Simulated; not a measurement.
**Geometry relaxation of Ti4H (part 2 of 2)**

The same run, continued: Ti4H (slab, 5 atoms in the cell); DFT r2SCAN, scalar-relativistic, plane waves, PAW, no spin polarisation; cutoff 500 eV, 12×12×1 k-mesh, Gaussian smearing of 0.1 eV. The structure derives from an entry of the Crystallography Open Database. The input holds or restrains some coordinates. It belongs to a series of runs on one base structure; here: H put at a top Ti site.

Geometry of the input (Å; fractional positions):
```
2.9358  0.0000  0.0000
-1.4679  2.5425  0.0000
0.0000  0.0000  25.9543
Ti 0.6667  0.3333  0.3275
Ti 0.3333  0.6667  0.4168
Ti 0.6667  0.3333  0.5098
Ti 0.3333  0.6667  0.5928
H  0.3333  0.6667  0.6668
```

### The program's output, continued
```
SCF iter   1: F=—  HF=-10030.859150 eV  |F-HF|=—  |Δ(HF+E_count)|=         —  Δρ=7.15e-4  dr2=4.26e-3  dr2_τ=4.95e-3  ethr=9.14e-5  p=-0.083 e·Å  D=-7.76e-2 V/Å  ΔV_dip=2.01 eV  dr2_dipole=4.54e-4  V_vac-E_F(+/−)=6.56/4.55 eV  ⟨swp⟩=2.0  Hψ=1038  notcnv=0  defer=2
efield: sawtooth ramp at fractional position 0.9772 (handed on by an earlier solve), width 0.0400; the density the first Hamiltonian is built on has a dipole p = -0.083 e·Å; the dipole correction subtracts the counter field D = -7.76e-2 V/Å, which shifts the + side's vacuum level by +2.01 eV against the − side's; the planar-averaged density in the ramp window peaks in size at 1.8e-6 e/Å³
preconditioner: auto → LDOS  [metal: Δε(μ)=0.026 eV  Ē_g=2.482 eV  σ=0.100 eV  W_gap=0.14  n_scr=16 (ndim 8)  ℏωp=11.0 eV  f_vac=0.545  D(μ)=7.45/eV (n_scr^D=62)  β→1.0]
SCF iter   2: F=—  HF=-10030.861633 eV  |F-HF|=—  |Δ(HF+E_count)|=   2.48e-3  Δρ=3.16e-4  dr2=4.23e-4  dr2_τ=1.90e-5  ethr=8.70e-6  p=-0.084 e·Å  D=-7.82e-2 V/Å  ΔV_dip=2.03 eV  dr2_dipole=1.03e-4  V_vac-E_F(+/−)=6.58/4.55 eV  ⟨swp⟩=2.4  Hψ=1035  notcnv=0  defer=2
SCF iter   3: F=—  HF=-10030.861625 eV  |F-HF|=—  |Δ(HF+E_count)|=   7.66e-6  Δρ=8.94e-5  dr2=7.42e-5  dr2_τ=1.76e-6  ethr=8.63e-7  p=-0.083 e·Å  D=-7.78e-2 V/Å  ΔV_dip=2.02 eV  dr2_dipole=1.62e-5  V_vac-E_F(+/−)=6.57/4.55 eV  ⟨swp⟩=2.1  Hψ=917  notcnv=0  defer=2
SCF iter   4: F=—  HF=-10030.861621 eV  |F-HF|=—  |Δ(HF+E_count)|=   4.73e-6  Δρ=6.01e-5  dr2=2.42e-5  dr2_τ=2.93e-7  ethr=1.51e-7  p=-0.083 e·Å  D=-7.79e-2 V/Å  ΔV_dip=2.02 eV  dr2_dipole=3.56e-6  V_vac-E_F(+/−)=6.57/4.55 eV  ⟨swp⟩=2.3  Hψ=953  notcnv=0  defer=2
SCF iter   5: F=—  HF=-10030.861620 eV  |F-HF|=—  |Δ(HF+E_count)|=   4.50e-7  Δρ=1.35e-5  dr2=3.10e-6  dr2_τ=3.72e-8  ethr=4.94e-8  p=-0.083 e·Å  D=-7.78e-2 V/Å  ΔV_dip=2.02 eV  dr2_dipole=1.29e-6  V_vac-E_F(+/−)=6.57/4.55 eV  ⟨swp⟩=2.1  Hψ=728  notcnv=0  defer=2
SCF iter   6: F=—  HF=-10030.861620 eV  |F-HF|=—  |Δ(HF+E_count)|=   3.04e-8  Δρ=5.61e-6  dr2=1.06e-7  dr2_τ=6.52e-9  ethr=6.32e-9  p=-0.083 e·Å  D=-7.79e-2 V/Å  ΔV_dip=2.02 eV  dr2_dipole=3.29e-8  V_vac-E_F(+/−)=6.57/4.55 eV  ⟨swp⟩=1.9  Hψ=687  notcnv=0  defer=2
SCF iter   7: F=-10030.861620 eV  HF=-10030.861620 eV  |F-HF|=4.51e-8  |Δ(HF+E_count)|=   3.09e-8  Δρ=1.88e-6  dr2=4.33e-8  dr2_τ=3.44e-10  ethr=2.04e-10  p=-0.083 e·Å  D=-7.79e-2 V/Å  ΔV_dip=2.02 eV  dr2_dipole=2.18e-8  V_vac-E_F(+/−)=6.57/4.55 eV  ⟨swp⟩=13.1  Hψ=4331  notcnv=0
SCF 5 converged in 7 iterations: F = -10030.861620 eV  dr2 = 4.33e-8
relax step   5: F+E_penalty+E_count = -10030.86162011 eV  Δ(F+E_penalty+E_count) = -1.866e-4 eV  max|allowed force component| = 4.681e-3 eV/Å  Δτ_max = 0.0110 Å  (7 SCF iters, accepted)
iter 1 solved again at ethr=8.68e-11 eV; its pass at ethr=3.10e-3 eV (dr2=4.25e-8 eV) is discarded
SCF iter   1: F=—  HF=-10030.861620 eV  |F-HF|=—  |Δ(HF+E_count)|=         —  Δρ=1.88e-6  dr2=4.33e-8  dr2_τ=3.44e-10  ethr=8.68e-11  p=-0.083 e·Å  D=-7.79e-2 V/Å  ΔV_dip=2.02 eV  dr2_dipole=2.18e-8  V_vac-E_F(+/−)=6.57/4.55 eV  ⟨swp⟩=1.0  Hψ=2862  notcnv=0
efield: sawtooth ramp at fractional position 0.9772 (kept from the solve that this one continues, or follows in the run), width 0.0400; the density the first Hamiltonian is built on has a dipole p = -0.083 e·Å; the dipole correction subtracts the counter field D = -7.79e-2 V/Å, which shifts the + side's vacuum level by +2.02 eV against the − side's; the planar-averaged density in the ramp window peaks in size at 1.8e-6 e/Å³
preconditioner: auto → LDOS  [metal: Δε(μ)=0.026 eV  Ē_g=2.482 eV  σ=0.100 eV  W_gap=0.15  n_scr=16 (ndim 8)  ℏωp=11.0 eV  f_vac=0.545  D(μ)=7.45/eV (n_scr^D=62)  β→1.0]
SCF iter   2: F=-10030.861620 eV  HF=-10030.861620 eV  |F-HF|=2.07e-8  |Δ(HF+E_count)|=   8.15e-9  Δρ=1.36e-6  dr2=2.16e-8  dr2_τ=7.34e-11  ethr=8.68e-11  p=-0.083 e·Å  D=-7.79e-2 V/Å  ΔV_dip=2.02 eV  dr2_dipole=7.48e-9  V_vac-E_F(+/−)=6.57/4.55 eV  ⟨swp⟩=9.3  Hψ=3497  notcnv=0
SCF 6 converged in 2 iterations: F = -10030.861620 eV  dr2 = 2.16e-8
```

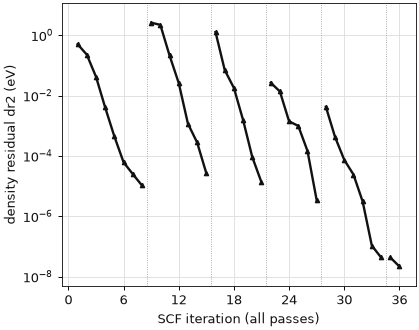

Fig. 1: Convergence of the self-consistent field: density residual dr2 against the SCF iteration. Dotted lines part the SCF passes that the log prints in full.

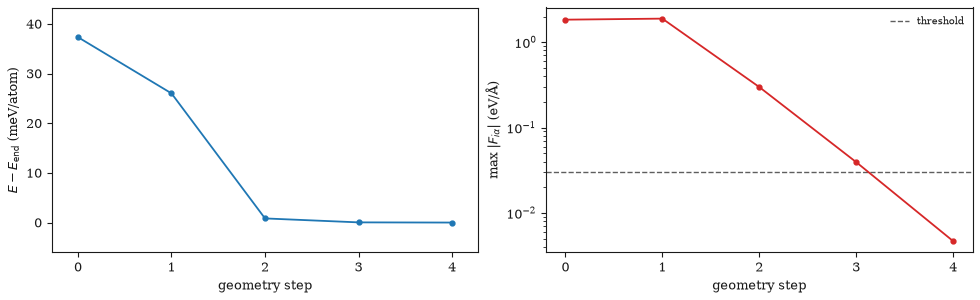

Fig. 2: Progress of the restrained relaxation, step by step (the first geometry is step 0 here and step 1 in the log).

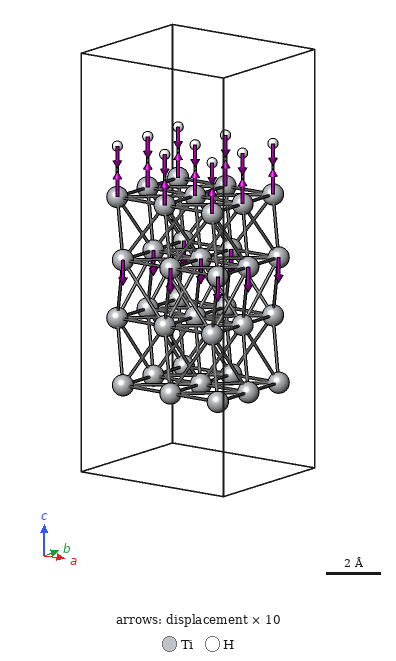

Fig. 3: The starting structure with the displacements as pink arrows, magnified 10 times (ball-and-stick view of the 3 × 3 repeat of the cell, with the vacuum cut short, seen slightly off an axis). Ti4 moves most: 0.100 Å. By element the largest moves are Ti 0.100 Å, H 0.087 Å. The cell doesn't change. Among the contacts that change: Ti4–H5 1.920 → 1.734 Å, Ti3–Ti4 2.741 → 2.900 Å, Ti2–Ti3 2.949 → 2.869 Å. The energy falls by 37.3 meV per atom in 4 geometry steps. Largest force component left free by the constraints: 1.8 eV/Å at the start, 0.0047 eV/Å at the end. (Atoms are counted from 1 in the order of the input.)

```
WARN: The output density's exchange-correlation potential varies sharply where the density is thin. Do not read a vacuum level from v_tot or v_xc, or from such a field of the output density. On a cell that repeats whose density bears no net charge and no dipole along the vacuum's axis use v_es (v_loc + v_h of the components); under efield.dipole_correction with no amplitude use v_es + v_field, which holds any external_charges[].barrier, or the levels of the report's work_function block, which leave it out; under a non-zero efield.amplitude the vacuum is tilted and has no level; on a cell that repeats and bears such a dipole with no correction it is tilted too, and efield.dipole_correction with no amplitude gives each side of its ramp a level where efield: is served; in a cell that repeats whose density bears a net charge (total_charge, or a fill off its count) it is curved and has none; of a slab under crystal.periodic whose density bears no net charge use v_es, which has a level on each side, short of where the two are joined; of another it falls or rises all the way out and has none; of a slab beside external_charges read slab_vacuum_level instead, which it has where they leave it neutral. The grid or the basis barely resolves most such structure, and the values can differ between equally converged runs; as a rule a tighter scf.convergence.dr2_threshold does not remove it. Where the density itself ripples (under the LDA too) a higher basis.ecutwfc lessens it. The files hold the spikes' plane waves up to the density's cutoff. Files: v_tot_of_output_density and the like, and their columns of v_z.tsv (output.write_potential); v_xc_of_output_density and the like, and their columns of v_comp_z.tsv (output.write_potential_components). Measured: with its Gaussian average of σ = 0.25 Å subtracted twice, the exchange-correlation potential is over 0.1 eV at 5857 of the grid points where the equally averaged density (valence and model cores) is under 1e-3 e/Å³, and 3.03 eV at the most among them, at an averaged density of 9.1e-4 e/Å³. The input density's (outcome.potential() and, of a run that writes arrays, v_tot and v_xc) is over 0.1 eV, so measured, at 819 points of its own thin density, 3.05 eV at the most. See output.write_potential in the manual, Limitations
SCF converged after 2 iterations
Free energy (F): -10030.861620 eV
Harris-Foulkes:  -10030.861620 eV  (|F-HF|=2.07e-8)
Internal energy: -10030.824366 eV  (E = F + TS)
E sigma→0 (E₀):  -10030.842993 eV
Entropy (-TS):   -0.037254 eV (-7.451 meV/atom)
Fermi energy:    1.423802 eV
Dipole field:    D = -0.077992 V/Å  (p = -0.083499 e·Å, saw-weighted, corrected)
Work function:   Φ+ = 6.5724 eV   Φ− = 4.5481 eV
Levels:          The Fermi level and band energies are counted from a zero that moves with the ramp; work functions are not
--- Per-component energies (eV) ---
  E_band       = -1260.382322
  E_kinetic    = 1100.088705
  E_local      = -54651.931030  (includes V_loc(G=0)·N_el)
  E_nonlocal   = 32.154180
  E_hartree    = 26743.284689
  E_xc         = -377.688975
  E_vxc        = -539.850271  (∫ρ·V_xc dr)
  E_paw        = -4227.663569  (= ΣΔE_a)
  E_vpaw       = -721.549376  (= ΣTr[D̂ρ^β])
  E_aug_tail   = -0.000063  (compensation charges beyond the density's cutoff)
  E_vtau       = 37.227469  (kinetic-family band-sum trace: ∫τ·v_τ [+ j·A + Jᵃ·Aᵃ] dr)
  E_efield     = 0.003256  (sawtooth field / dipole correction)
  E_vefield    = -3.096745  (∫n·V_field dr)
  E_ewald      = 21351.942269
  E_core_change = -1.013829  (= ΣΔE_core)
  E_smearing   = -0.037254  (= −TS)
  E_closure    = 0.000000  (closes the sum)
  Σ components = -10030.861620   (vs F -10030.861620, Δ=0.00e0)
--- Forces (eV/Å), atoms counted from 1 ---
  atom   1  Ti     0.00000000    -0.00000000     0.50231408
  atom   2  Ti    -0.00000000     0.00000000    -0.50946846
  atom   3  Ti     0.00000000    -0.00000000     0.00466733
  atom   4  Ti    -0.00000000     0.00000000     0.00107378
  atom   5  H      0.00000000    -0.00000000     0.00144904
  max |Σ_I F_I| component: 3.58e-5 eV/Å
--- Band table (eV; the first three rows and the last of 19) ---
  k-point 0: bands = ["-57.9424", "-57.8948", "-57.8093", "-57.6622", "-33.3567", "-33.2363", "-32.9600", "-32.8450", "-32.8450", "-32.8213", "-32.8213", "-32.7110", "-32.7077", "-32.7077", "-32.5841", "-32.5841", "-4.8848", "-3.9767", "-2.7957", "-1.8231", "-1.4367", "1.3247", "1.6685", "1.7881", "2.1589", "2.1589", "2.2143", "2.2443", "2.2443", "2.3346"]
  k-point 1: bands = ["-57.9371", "-57.8890", "-57.8046", "-57.6580", "-33.3450", "-33.2315", "-32.9665", "-32.8765", "-32.8547", "-32.8531", "-32.8292", "-32.7474", "-32.7154", "-32.6999", "-32.6136", "-32.5905", "-4.6877", "-3.7936", "-2.6289", "-1.6760", "-1.2972", "1.2628", "1.5251", "1.6350", "1.9501", "2.0617", "2.2173", "2.2753", "2.3634", "2.4023"]
  k-point 2: bands = ["-57.9225", "-57.8731", "-57.7917", "-57.6465", "-33.3132", "-33.2204", "-33.0027", "-32.9641", "-32.9268", "-32.8751", "-32.8508", "-32.8210", "-32.7363", "-32.7059", "-32.6871", "-32.6080", "-4.1246", "-3.2792", "-2.1762", "-1.2894", "-0.9018", "0.9515", "1.1223", "1.4935", "1.5812", "1.7372", "2.0831", "2.3739", "2.5542", "2.5877"]
  k-point 18: bands = ["-57.8525", "-57.7952", "-57.7300", "-57.5916", "-33.2410", "-33.2012", "-33.1966", "-33.1876", "-33.1664", "-33.1284", "-33.0405", "-33.0134", "-32.9227", "-32.8836", "-32.8138", "-32.7394", "-0.5169", "-0.2077", "-0.0174", "-0.0163", "0.0577", "0.0800", "0.6458", "1.1363", "1.2915", "1.5048", "1.5190", "1.7199", "1.7850", "1.9756"]
--- Relaxed structure (5 steps of the walk, 5 accepted, 0 SCFs on fresh bases) ---
  F+E_penalty+E_count = -10030.86162011 eV   max|allowed force component| = 4.681e-3 eV/Å
  atoms:
    - { symbol: Ti, position: [0.6666666666666665, 0.33333333333333326, 0.32749885319999994] }
    - { symbol: Ti, position: [0.33333333333333337, 0.6666666666666665, 0.41681343319999997] }
    - { symbol: Ti, position: [0.6666666666666665, 0.33333333333333326, 0.5060109611358811] }
    - { symbol: Ti, position: [0.33333333333333337, 0.6666666666666665, 0.596668237077724] }
    - { symbol: H, position: [0.33333333333333337, 0.6666666666666665, 0.6634637389958266] }
```

### Trajectory as extended XYZ (Å, eV, eV/Å), 5 frames, from step=1 to step=5
```
5
Lattice="2.9358 0.0000 0.0000 -1.4679 2.5425 0.0000 0.0000 0.0000 25.9543" Properties=species:S:1:pos:R:3:forces:R:3 step=1 energy=-10030.67499
Ti    1.4679    0.8475    8.5000    0.0000   0.0000   0.5960
Ti    0.0000    1.6950   10.8181    0.0000   0.0000  -0.4520
Ti    1.4679    0.8475   13.2318    0.0000   0.0000  -0.8517
Ti    0.0000    1.6950   15.3864    0.0000   0.0000   1.8367
H     0.0000    1.6950   17.3064    0.0000   0.0000  -1.1276
5
Lattice="2.9358 0.0000 0.0000 -1.4679 2.5425 0.0000 0.0000 0.0000 25.9543" Properties=species:S:1:pos:R:3:forces:R:3 step=2 energy=-10030.73158
Ti    1.4679    0.8475    8.5000    0.0000   0.0000   0.5218
Ti    0.0000    1.6950   10.8181    0.0000   0.0000  -0.4225
Ti    1.4679    0.8475   13.1641    0.0000   0.0000  -0.1212
Ti    0.0000    1.6950   15.5321    0.0000   0.0000  -1.8673
H     0.0000    1.6950   17.1162    0.0000   0.0000   1.8893
5
Lattice="2.9358 0.0000 0.0000 -1.4679 2.5425 0.0000 0.0000 0.0000 25.9543" Properties=species:S:1:pos:R:3:forces:R:3 step=3 energy=-10030.85745
Ti    1.4679    0.8475    8.5000    0.0000   0.0000   0.4860
Ti    0.0000    1.6950   10.8181    0.0000   0.0000  -0.4979
Ti    1.4679    0.8475   13.1230    0.0000   0.0000   0.0836
Ti    0.0000    1.6950   15.5117    0.0000   0.0000  -0.2985
H     0.0000    1.6950   17.2208    0.0000   0.0000   0.2269
5
Lattice="2.9358 0.0000 0.0000 -1.4679 2.5425 0.0000 0.0000 0.0000 25.9543" Properties=species:S:1:pos:R:3:forces:R:3 step=4 energy=-10030.86143
Ti    1.4679    0.8475    8.5000    0.0000   0.0000   0.4980
Ti    0.0000    1.6950   10.8181    0.0000   0.0000  -0.5235
Ti    1.4679    0.8475   13.1273    0.0000   0.0000   0.0122
Ti    0.0000    1.6950   15.4790    0.0000   0.0000  -0.0273
H     0.0000    1.6950   17.2087    0.0000   0.0000   0.0394
5
Lattice="2.9358 0.0000 0.0000 -1.4679 2.5425 0.0000 0.0000 0.0000 25.9543" Properties=species:S:1:pos:R:3:forces:R:3 step=5 energy=-10030.86162
Ti    1.4679    0.8475    8.5000    0.0000   0.0000   0.5023
Ti    0.0000    1.6950   10.8181    0.0000   0.0000  -0.5095
Ti    1.4679    0.8475   13.1332    0.0000   0.0000   0.0047
Ti    0.0000    1.6950   15.4861    0.0000   0.0000   0.0011
H     0.0000    1.6950   17.2197    0.0000   0.0000   0.0014
```

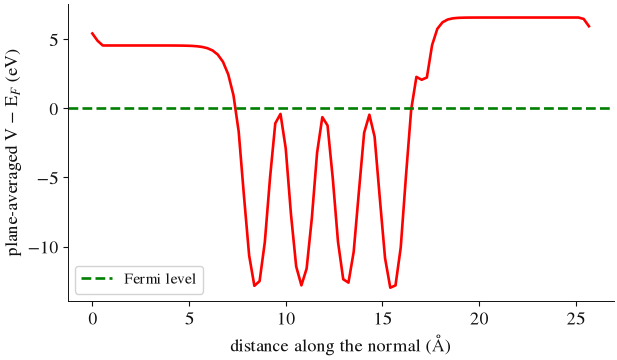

Fig. 4: Plane average of the electrostatic potential energy of an electron across the cell, from the Fermi level. The vacuum level lies 6.57 eV above the Fermi level on the upper side and 4.55 eV on the lower.

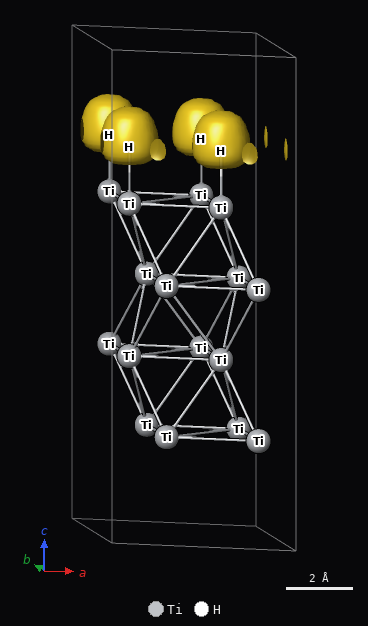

Fig. 5: Isosurface of the electron localisation function at 0.9 (yellow), seen slightly off an axis. Only the valence region is drawn (cores and ρ < 0.01 e/Å³ removed). Sticks mark near contacts. Values along some short contacts: Ti–H (1.73 Å): the ELF climbs to about 1 towards the hydrogen, as it does in any bond to H. Ti–Ti (2.87 Å): the ELF is about 0.20 at the midpoint (no localised pair between them). The fields are those of the smooth PAW valence density.

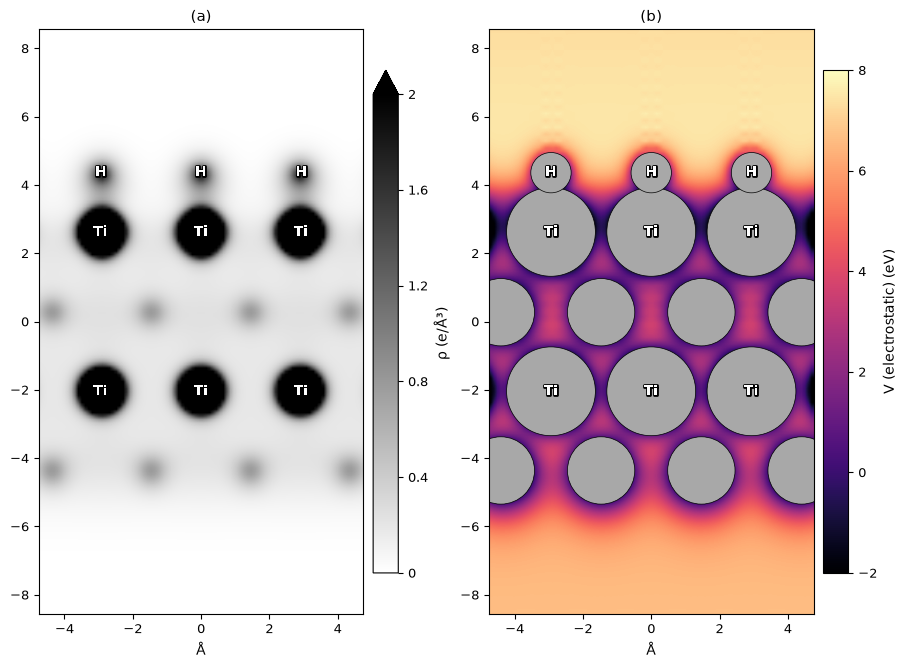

Fig. 6: (a) valence charge density (pseudo); (b) electrostatic potential (local pseudopotential plus Hartree) felt by an electron on the (11̄0) plane of the calculation cell, a cut from vacuum to vacuum. Grey discs, where drawn, cover atomic cores. Ti–H (1.73 Å): the density is about 1 e/Å³ at the midpoint, with its minimum of 0.68 e/Å³ about 1.1 Å from Ti. Ti–Ti (2.94 Å): ρ is about 0.19 e/Å³ halfway. The density dies away to nearly zero in the vacuum.

### Results in brief

| quantity | value |
| --- | --- |
| outcome | converged under the restraints of the input |
| electrons treated | 49 |
| free energy | −10030.8616 eV |
| work function, top face | 6.57 eV |
| work function, bottom face | 4.55 eV |
| Fermi energy | 1.424 eV |
| gap on the k-point mesh | none (metallic) |
| final volume | 193.73 Å³ |
| work function (upper face) | 6.57 eV |
| largest force (length of the vector) at the end, held atoms and coordinates included | 0.509 eV/Å |
| wall time | 2.4 min |
| peak memory | 0.95 GiB |

### Notes

Warnings of the run: the exchange-correlation potential is rough where the density is thin.

Hardware: one thread of Intel Xeon Platinum 8259CL (Skylake/Cascade Lake). The host was shared with other jobs. The program was a development build.
